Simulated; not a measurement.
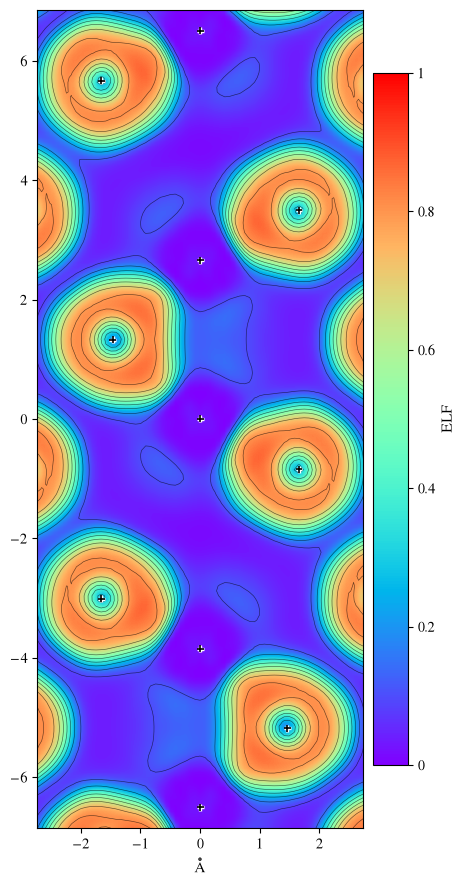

The ELF on a plane through atoms (crosses mark nuclei in the plane).

These are results of DFT PBEsol, scalar-relativistic, plane waves, PAW, not measurements.

Candidates:
A. In$_{2}$O$_{3}$, a = 8.00 Å, b = 8.00 Å, c = 8.00 Å, α = 87.11°, β = 87.11°, γ = 87.11°. Space group R-3c; a cell that goes back to a database of computed crystals (as listed there, or changed since), not necessarily the ambient phase.
B. Al$_{2}$O$_{3}$, a = 4.77 Å, b = 4.77 Å, c = 13.01 Å, α = 90.00°, β = 90.00°, γ = 120.00°. Space group R-3c; a cell that goes back to a database of computed crystals (as listed there, or changed since), not necessarily the ambient phase.
C. CdTe, a = 6.49 Å, b = 6.49 Å, c = 6.49 Å, α = 90.00°, β = 90.00°, γ = 90.00°. Space group F-43m; a cell that goes back to a database of computed crystals (as listed there, or changed since), not necessarily the ambient phase.

**Which candidate gave the map?**

Candidate B: Al$_{2}$O$_{3}$ on the (010) plane of the conventional cell, which holds Al and O. Al–O (1.86 Å): the ELF peaks at about 0.85 in the valence shell of O, 0.7 Å from its nucleus, and is about 0.80 at the midpoint. Al–O (1.97 Å): the ELF peaks at about 0.85 in the valence shell of O, 0.7 Å from its nucleus, and is about 0.75 at the midpoint.

Wall times: PBEsol single point (40 atoms), 3.1 s on 8 threads of Arm Neoverse V2; PBEsol cell relaxation (2 runs, 2 to 10 atoms), 3.9 to 8 s each on 8 threads of Arm Neoverse V1. Launch command: `dft run input.yaml --threads 8 --pin off --max-ram 16384MiB --backend cpu --events-out ev --progress --plain --runs-dir out`. This isn't a like-for-like benchmark. The hosts were shared, and the program was a development build.
